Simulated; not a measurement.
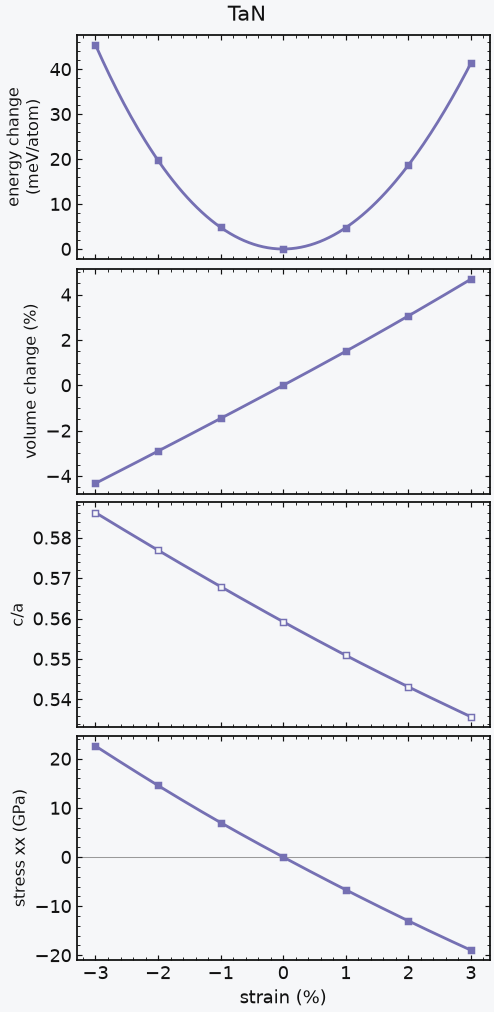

The figure shows the energy change, volume change, c/a and stress xx against strain for TaN, space group P-62m (No. 189).

Structure:
```xyz
6
Lattice="5.1789 0.0000 0.0000 -2.5895 4.4851 0.0000 0.0000 0.0000 2.8960" Properties=species:S:1:pos:R:3 pbc="T T T"
Ta    0.0000    2.9901    1.4480
Ta    2.5895    1.4950    1.4480
Ta    0.0000    0.0000    0.0000
N     2.0372    0.0000    0.0000
N     1.5708    2.7208    0.0000
N    -1.0186    1.7643    0.0000
```

Method: energy, stress and cell of a relaxed crystal along a series of strains, atoms and what the cell freedom names relaxed within the symmetry; stress is positive in compression; plane waves with PAW datasets, Γ-centred k mesh; energies extrapolated to zero smearing. Level: PBEsol, no spin polarisation.

- wave cutoff: 420 eV
- k mesh: 12×12×12
- occupations: Gaussian
- smearing width: 0.1 eV
- strain kind: biaxial in the ab plane
- cell freedom: length and tilt of c free

The stress yy equals the stress xx.

Q: Does the undistorted structure sit at the bottom of the curve?

A: Yes: the energy rises on both sides of the starting structure, which is therefore a minimum along this path.

Q: What does the volume change do across the range?

A: It rises from −4.32 % at strain −3 % to 4.68 % at 3 %.

The computed values:

```
strain (%)  energy change (meV/atom)  volume change (%)     c/a  stress xx (GPa)
        -3                     45.42              -4.32  0.5862            22.60
        -2                     19.72              -2.90  0.5769            14.57
        -1                      4.82              -1.46  0.5679             7.02
         0                      0.00               0.00  0.5592             0.00
         1                      4.74               1.50  0.5509            -6.66
         2                     18.64               3.06  0.5431           -12.98
         3                     41.34               4.68  0.5357           -18.95
```

Wall-clock times with 6 atoms in the input: PBEsol single point, 23 s; PBEsol cell relaxation (6 runs), 2.2 to 3.5 min each. They ran on one thread of Arm Neoverse V2. Launch command: `dft run input.yaml --threads 1 --pin off --max-ram 2560MiB --backend cpu --events-out ev --progress --plain --runs-dir out`. Each time covers all that its run computed. The hosts were shared, so the times are rough. The program was a development build.
